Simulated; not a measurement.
Ti: geometry relaxation

System: Ti (P6₃/mmc, 2 atoms in the cell).
Method: DFT r2SCAN, scalar-relativistic, plane waves, PAW, no spin polarisation.

The structure derives from an entry of the Crystallography Open Database. It belongs to a series of runs on one base structure; here: relaxed at 30 GPa. Figures and captions count atoms from 1; the log counts them from 0 in places.

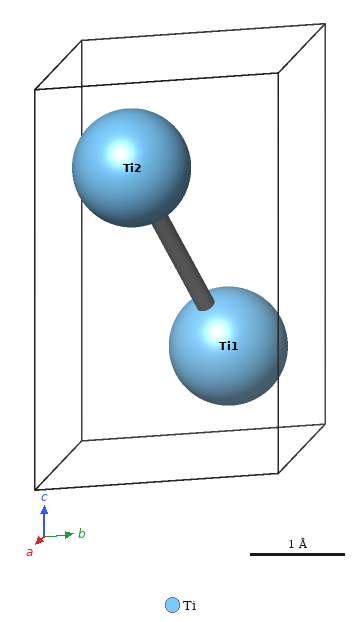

The structure as given in the input (ball-and-stick view of the cell of the calculation, seen slightly off an axis; atoms are numbered from 1 in the order of the input). An atom can appear more than once, as a periodic image.

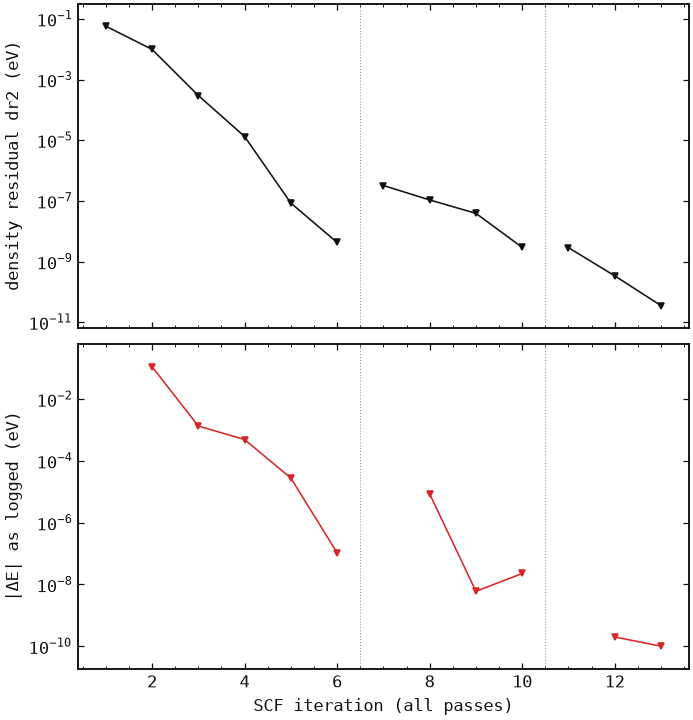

Convergence of the self-consistent field: density residual dr2 and size of the energy change against the SCF iteration. The dotted lines part the SCF passes of the relaxation: geometry steps, rejected trials and re-solves on a re-selected basis. The passes take 6, 4 and 3 iterations.

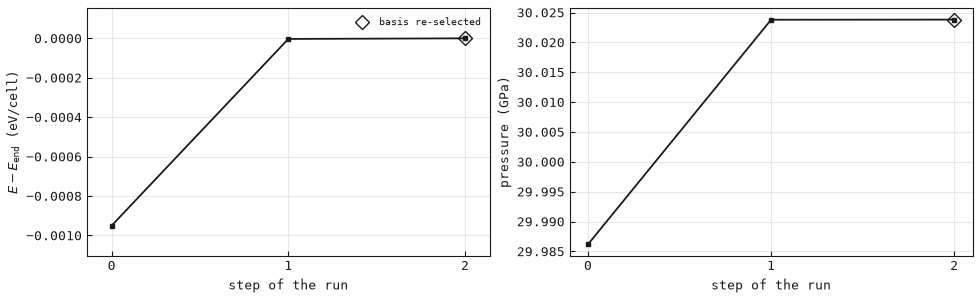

Progress of the relaxation, step by step (the first geometry is step 0 here and step 1 in the log). Over 1 geometry step the energy rises by 0.9 meV per cell of the calculation. All forces vanish by symmetry, so only the cell relaxes. Pressure: 29.99 GPa at the start and 30.02 GPa at the end. No atom moves by more than 0.005 Å relative to the cell. The space group stays P6_3/mmc (No. 194). A last SCF at the same geometry on a re-selected plane-wave basis shifts the energy by +0.0 meV per cell of the calculation. (Atoms are counted from 1 in the order of the input.)

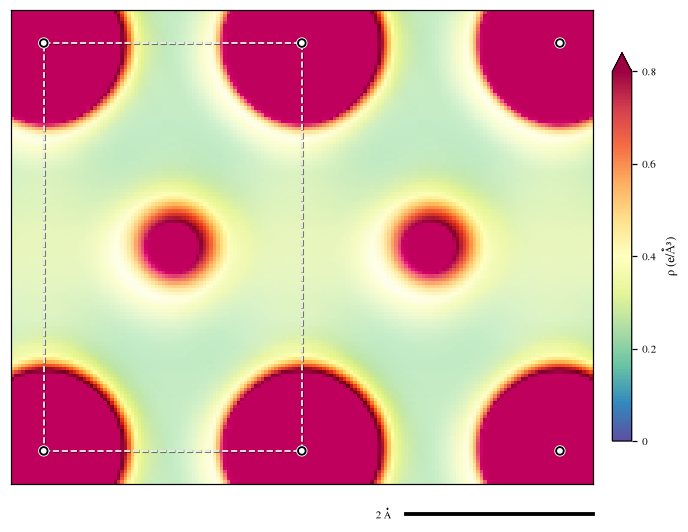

Valence charge density (pseudo) on the (100) plane of the conventional cell. Circles mark the nuclei in the plane (Ti). The section cuts through Ti sites. Ti–Ti (2.76 Å): the density is about 0.24 e/Å³ at the midpoint. Away from the nuclei the density in this plane falls to 0.23 e/Å³ at its lowest. The fields are those of the smooth PAW valence density.

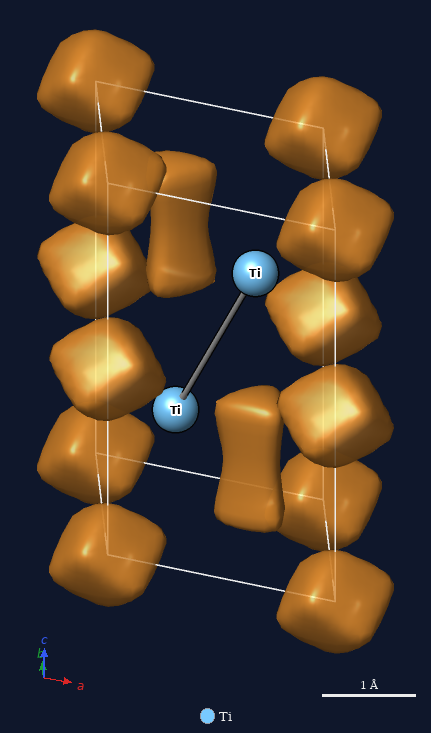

Isosurface of the ELF at 0.55 (orange), seen at an oblique angle. Only the valence region is drawn (cores and ρ < 0.01 e/Å³ removed). Sticks mark near contacts. The outline is the cell set on symmetry axes. Values along the shortest contacts: Ti–Ti (2.70 Å): the ELF is about 0.15 at the midpoint (no localised pair between them). Ti–Ti (2.76 Å): the ELF is about 0.25 at the midpoint; no shared electron pair.

The input that produced these results follows, with the program's output.

The input
```yaml
crystal:
  lattice:
    - [2.7587593834, 0.0, 0.0]
    - [-1.3793796917, 2.389155709, 0.0]
    - [0.0, 0.0, 4.3571757069]
  atoms:
    - { symbol: Ti, position: [0.3333333333, 0.6666666667, 0.25] }
    - { symbol: Ti, position: [0.6666666667, 0.3333333333, 0.75] }
basis:
  ecutwfc: 500
kpoints:
  mp_grid: { grid: [18, 18, 10] }
hamiltonian:
  xc: r2scan
scf:
  occupations: { method: gaussian, width: 0.1 }
output:
  forces: true
  stress: true
  eigenvalues: true
  write_density: true
  write_potential: true
  elf: true
  volumetric_format: npy
relax:
  adjacent_minimum: "off"
  f_tol: 0.008
  max_steps: 50
  cell: { stress_tol: 0.08, p_target: 30.0 }
```

Command:
```bash
dft run input.yaml --threads 1 --pin off --max-ram 2560MiB --backend cpu --events-out ev --progress --plain --runs-dir out
```

The program's output
```
Engine: dft, x86_64-unknown-linux-gnu
Pseudopotentials: kind: paw
Pseudopotential: Ti, paw, valence charge 12, recommended cutoff 500 eV (meta_gga), Ti.paw
Functional definition: r2SCAN
  parameter k0 = 0.174
  parameter k1 = 0.065
  parameter a1 = 4.9479
  exchange = r2scan_x(k0 = k0, k1 = k1, a1 = a1)
  correlation = r2scan_c
Crystal: 2 atoms, lattice volume = 28.719 Å³
Basis set: ecut = 500 eV, 711 PW (Γ), exchange–correlation on 96×96×128 points (64 copies of the dense FFT grid, shifted against one another)
Bands: 16, of which v1, the nominal top of the filled ones, is band 12 counted from 1 (11 counted from 0)
Symmetry: 24 space group operations
Space group: P63/mmc (ITA 194), of the structure as read, at distance tolerance 3.1e-5 Å
k-points: 222 of 3240
Non-local potential: Ti, projectors of the file, l = 0: 3, l = 1: 2, l = 2: 3, l = 3: 1
PAW form: soft (Blöchl's): semilocal exchange-correlation on the pseudo side does not see the compensation charge
PAW frozen core: Ti, regenerated for the run's functional (the file was generated under x = pbe(κ = 0.804, μ = 0.2195149727645171), c = pbe(β = 0.06672455060314922))
PAW one-centre angular grid: Ti, 590 points (default); XC on 160 Gauss nodes
Initial density: superposition of atomic densities (neutral atoms: chi_scale 0, normalization atom), corrected by the library's trained network
Initial wavefunctions: pseudopotential atomic-orbital guess
Functional: x = r2scan, c = r2scan; τ floored in thin density (d = 2e-4 eV/Å³)
SCF iter   1: F=—  HF=-5008.150262 eV  |F-HF|=—  |Δ(HF+E_count)|=         —  Δρ=1.59e-2  dr2=5.75e-2  dr2_τ=3.46e-2  ethr=1.77e-3  ⟨swp⟩=3.7  Hψ=15105  notcnv=0
preconditioner: auto → none  [metal: Δε(μ)=0.004 eV  Ē_g=3.622 eV  σ=0.100 eV  W_gap=0.02  n_scr=8 (ndim 8)  ℏωp=19.6 eV  f_vac=0.000  D(μ)=1.44/eV (n_scr^D=22)  sad-step TF]
SCF iter   2: F=—  HF=-5008.261009 eV  |F-HF|=—  |Δ(HF+E_count)|=   1.11e-1  Δρ=6.93e-3  dr2=9.82e-3  dr2_τ=5.80e-4  ethr=2.39e-4  ⟨swp⟩=2.3  Hψ=8198  notcnv=0  defer=14
SCF iter   3: F=—  HF=-5008.262345 eV  |F-HF|=—  |Δ(HF+E_count)|=   1.34e-3  Δρ=1.67e-3  dr2=2.97e-4  dr2_τ=9.33e-5  ethr=4.09e-5  ⟨swp⟩=3.0  Hψ=6942  notcnv=0  defer=14
SCF iter   4: F=—  HF=-5008.262833 eV  |F-HF|=—  |Δ(HF+E_count)|=   4.88e-4  Δρ=3.72e-4  dr2=1.32e-5  dr2_τ=1.78e-6  ethr=1.24e-6  ⟨swp⟩=2.4  Hψ=5877  notcnv=0  defer=14
SCF iter   5: F=—  HF=-5008.262861 eV  |F-HF|=—  |Δ(HF+E_count)|=   2.77e-5  Δρ=2.74e-5  dr2=8.44e-8  dr2_τ=1.13e-8  ethr=5.49e-8  ⟨swp⟩=2.0  Hψ=5761  notcnv=0  defer=14
SCF iter   6: F=-5008.262861 eV  HF=-5008.262861 eV  |F-HF|=8.29e-10  |Δ(HF+E_count)|=   1.05e-7  Δρ=5.42e-6  dr2=4.25e-9  dr2_τ=4.32e-10  ethr=3.52e-10  ⟨swp⟩=4.7  Hψ=19129  notcnv=0
SCF 1 converged in 6 iterations: F = -5008.262861 eV  dr2 = 4.25e-9
  greatest PAW one-centre occupation: 1.001 electrons in one spin orbital (limit 2), on the Ti atom at site 1 (counted from 0), in its partial waves of l = 1
relax step   1: F+E_penalty+E_count = -5008.26286123 eV  Δ(F+E_penalty+E_count) = +0.000e0 eV  max|allowed force component| = 2.220e-16 eV/Å  Δτ_max = 0.0000 Å  P = +29.986 GPa  Ω = 28.719 Å³  (6 SCF iters, dr2 threshold 1.00e-7 eV, accepted)
Crystal: 2 atoms, lattice volume = 28.713 Å³
Initial density: handed on by an earlier stage of this run
Initial wavefunctions: those handed on with the density
iter 1 solved again at ethr=8.89e-10 eV; its pass at ethr=3.10e-3 eV (dr2=2.13e-7 eV) is discarded
SCF iter   1: F=—  HF=-5008.261906 eV  |F-HF|=—  |Δ(HF+E_count)|=         —  Δρ=4.16e-5  dr2=3.20e-7  dr2_τ=5.76e-6  ethr=8.89e-10  ⟨swp⟩=2.8  Hψ=24027  notcnv=0
preconditioner: auto → none  [metal: Δε(μ)=0.007 eV  Ē_g=3.552 eV  σ=0.100 eV  W_gap=0.04  n_scr=8 (ndim 8)  ℏωp=19.6 eV  f_vac=0.000  D(μ)=1.45/eV (n_scr^D=22)]
SCF iter   2: F=—  HF=-5008.261914 eV  |F-HF|=—  |Δ(HF+E_count)|=   8.47e-6  Δρ=2.27e-5  dr2=1.07e-7  dr2_τ=1.78e-8  ethr=8.89e-10  ⟨swp⟩=2.0  Hψ=6264  notcnv=0
SCF iter   3: F=—  HF=-5008.261914 eV  |F-HF|=—  |Δ(HF+E_count)|=   5.97e-9  Δρ=1.48e-5  dr2=3.87e-8  dr2_τ=2.65e-9  ethr=4.44e-10  ⟨swp⟩=1.0  Hψ=3552  notcnv=0
SCF iter   4: F=-5008.261914 eV  HF=-5008.261914 eV  |F-HF|=1.12e-9  |Δ(HF+E_count)|=   2.26e-8  Δρ=3.60e-6  dr2=2.92e-9  dr2_τ=2.08e-10  ethr=6.97e-11  ⟨swp⟩=6.0  Hψ=16056  notcnv=0
SCF 2 converged in 4 iterations: F = -5008.261914 eV  dr2 = 2.92e-9
relax step   2: F+E_penalty+E_count = -5008.26191434 eV  Δ(F+E_penalty+E_count) = +9.469e-4 eV  max|allowed force component| = 2.220e-16 eV/Å  Δτ_max = 0.0000 Å  P = +30.024 GPa  Ω = 28.713 Å³  energy of the carried Pulay correction = +2.623e-6 eV  (4 SCF iters, dr2 threshold 1.67e-8 eV, accepted)
Initial wavefunctions: pseudopotential atomic-orbital guess (no wavefunctions were taken with the density)
iter 1 solved again at ethr=8.43e-11 eV; its pass at ethr=3.10e-3 eV (dr2=2.02e-8 eV) is discarded
SCF iter   1: F=—  HF=-5008.261911 eV  |F-HF|=—  |Δ(HF+E_count)|=         —  Δρ=3.79e-6  dr2=2.87e-9  dr2_τ=5.66e-10  ethr=8.43e-11  ⟨swp⟩=3.3  Hψ=26950  notcnv=0
preconditioner: auto → none  [metal: Δε(μ)=0.007 eV  Ē_g=3.552 eV  σ=0.100 eV  W_gap=0.04  n_scr=8 (ndim 8)  ℏωp=19.6 eV  f_vac=0.000  D(μ)=1.44/eV (n_scr^D=22)]
SCF iter   2: F=—  HF=-5008.261911 eV  |F-HF|=—  |Δ(HF+E_count)|=  1.99e-10  Δρ=1.48e-6  dr2=3.37e-10  dr2_τ=7.88e-11  ethr=1.20e-11  ⟨swp⟩=3.0  Hψ=6253  notcnv=0
SCF iter   3: F=-5008.261911 eV  HF=-5008.261911 eV  |F-HF|=1.36e-11  |Δ(HF+E_count)|=  1.00e-10  Δρ=5.48e-7  dr2=3.52e-11  dr2_τ=1.18e-11  ethr=1.00e-12  ⟨swp⟩=5.0  Hψ=13324  notcnv=0
SCF 3 converged in 3 iterations: F = -5008.261911 eV  dr2 = 3.52e-11
relax step   3: F+E_penalty+E_count = -5008.26191113 eV  Δ(F+E_penalty+E_count) = +3.211e-6 eV  max|allowed force component| = 2.961e-16 eV/Å  Δτ_max = 0.0000 Å  P = +30.024 GPa  Ω = 28.713 Å³  stress off target by 5.58e-2 GPa  SCF on the basis re-selected at this cell (its energy is not comparable with the rows above)  (3 SCF iters)
basis re-selected at this cell: Δ(F+E_penalty+E_count) = +3.211e-6 eV, ΔP = +0.000 GPa vs the last step (what re-selecting the basis moved, of the pressure what is left beyond the Pulay correction that the steps carried, after the strain that the cell walked since its last selection, with what the two solves' SCF thresholds leave and, on support functions, any second-order correction that the steps lacked; it is no measure of the basis error at this ecutwfc). This SCF's stress stands 5.58e-2 GPa from its target on what of the cell is left free (relax.cell.stress_tol is 8.00e-2 GPa) and its largest allowed force component is 2.96e-16 eV/Å (relax.f_tol is 8.00e-3 eV/Å): within both
SCF converged after 3 iterations
Free energy (F): -5008.261911 eV
Harris-Foulkes:  -5008.261911 eV  (|F-HF|=1.36e-11)
Internal energy: -5008.254687 eV  (E = F + TS)
E sigma→0 (E₀):  -5008.258299 eV
Entropy (-TS):   -0.007224 eV (-3.612 meV/atom)
Fermi energy:    16.694863 eV
--- Per-component energies (eV) ---
  E_band       = -258.324289
  E_kinetic    = 556.543082
  E_local      = -1408.829323  (includes V_loc(G=0)·N_el)
  E_nonlocal   = 16.056166
  E_hartree    = 596.821768
  E_xc         = -189.062919
  E_vxc        = -270.522220  (∫ρ·V_xc dr)
  E_paw        = -2115.608505  (= ΣΔE_a)
  E_vpaw       = -363.804331  (= ΣTr[D̂ρ^β])
  E_aug_tail   = 0.000197  (compensation charges beyond the density's cutoff)
  E_vtau       = 18.588777  (kinetic-family band-sum trace: ∫τ·v_τ [+ j·A + Jᵃ·Aᵃ] dr)
  E_ewald      = -2463.668238
  E_core_change = -0.506914  (= ΣΔE_core)
  E_smearing   = -0.007224  (= −TS)
  E_closure    = 0.000000  (closes the sum)
  Σ components = -5008.261911   (vs F -5008.261911, Δ=0.00e0)
--- Forces (eV/Å), atoms counted from 1 ---
  atom   1  Ti     0.00000000     0.00000000     0.00000000
  atom   2  Ti     0.00000000    -0.00000000     0.00000000
  max |Σ_I F_I| component: 1.11e-16 eV/Å
--- Stress (GPa, compression-positive) ---
       30.007814      -0.000000       0.000000
       -0.000000      30.007814       0.000000
        0.000000       0.000000      30.055811
  P = ⅓ Tr σ = 30.0238 GPa (300.238 kbar)
--- Band table (eV; the first three rows and the last of 222) ---
  k-point 0: bands = ["-42.2549", "-41.9499", "-18.0946", "-16.9213", "-16.9213", "-16.7598", "-16.7426", "-16.7426", "9.7288", "13.3007", "17.6283", "17.6283", "17.8218", "18.0037", "18.3360", "18.3360"]
  k-point 1: bands = ["-42.2476", "-41.9575", "-18.0637", "-16.9170", "-16.9170", "-16.7946", "-16.7470", "-16.7470", "9.8353", "13.2898", "17.5762", "17.5762", "17.7551", "17.8063", "18.2709", "18.2709"]
  k-point 2: bands = ["-42.2264", "-41.9797", "-17.9737", "-16.9044", "-16.9044", "-16.8947", "-16.7598", "-16.7598", "10.1467", "13.2240", "17.3452", "17.4808", "17.4808", "17.5668", "18.1026", "18.1026"]
  k-point 221: bands = ["-41.9225", "-41.9225", "-17.7722", "-17.7722", "-17.4380", "-17.4380", "-16.9468", "-16.9468", "15.0380", "15.0380", "15.3116", "15.3116", "16.4791", "16.4791", "18.8907", "18.8907"]
--- Relaxed structure (2 steps of the walk, 2 accepted, 1 SCFs on fresh bases) ---
  F+E_penalty+E_count = -5008.26191113 eV   max|allowed force component| = 2.961e-16 eV/Å   (the final SCF, on the basis selected at the relaxed cell)
  cell:  # Å, volume = 28.7135 Å³
    - [2.7579820511237423, 0.0, 0.0]
    - [-1.3789910255618711, 2.388482519454673, 0.0]
    - [0.0, 0.0, 4.358856337081343]
  atoms:
    - { symbol: Ti, position: [0.33333333333333326, 0.6666666666666665, 0.24999999999999997] }
    - { symbol: Ti, position: [0.6666666666666666, 0.33333333333333326, 0.7499999999999999] }
```

Trajectory as extended XYZ (Å, eV, eV/Å), 3 frames, from step=1 to step=3
```
2
Lattice="2.7588 0.0000 0.0000 -1.3794 2.3892 0.0000 0.0000 0.0000 4.3572" Properties=species:S:1:pos:R:3:forces:R:3 step=1 energy=-5008.26286 pressure_GPa=29.99
Ti    0.0000    1.5928    1.0893    0.0000   0.0000   0.0000
Ti    1.3794    0.7964    3.2679    0.0000   0.0000   0.0000
2
Lattice="2.7580 0.0000 0.0000 -1.3790 2.3885 0.0000 0.0000 0.0000 4.3589" Properties=species:S:1:pos:R:3:forces:R:3 step=2 energy=-5008.26191 pressure_GPa=30.02
Ti    0.0000    1.5923    1.0897    0.0000   0.0000   0.0000
Ti    1.3790    0.7962    3.2691    0.0000   0.0000   0.0000
2
Lattice="2.7580 0.0000 0.0000 -1.3790 2.3885 0.0000 0.0000 0.0000 4.3589" Properties=species:S:1:pos:R:3:forces:R:3 step=3 energy=-5008.26191 pressure_GPa=30.02
Ti    0.0000    1.5923    1.0897    0.0000   0.0000   0.0000
Ti    1.3790    0.7962    3.2691    0.0000   0.0000   0.0000
```

Key numbers

| quantity | value |
| --- | --- |
| outcome | converged |
| space group (tolerance 0.01 Å) | P6₃/mmc (194) |
| electrons treated | 24 |
| free energy | −5008.2619 eV |
| Fermi energy | 16.695 eV |
| gap on the k-point mesh | none (metallic) |
| pressure | 30.02 GPa |
| final volume | 28.71 Å³ |
| largest force (length of the vector) at the end | under 0.001 eV/Å |
| final cell | a = 2.758 Å, b = 2.758 Å, c = 4.359 Å, α = 90.00°, β = 90.00°, γ = 120.00° |
| hardware | 1 thread of Intel Xeon @ 2.70GHz, 189 GiB of memory available, shared host |
| wall time | 53 s |
| peak memory | 0.52 GiB |

Remarks

The cell was relaxed to the target pressure of the input; what is minimised is then the enthalpy E + pV.
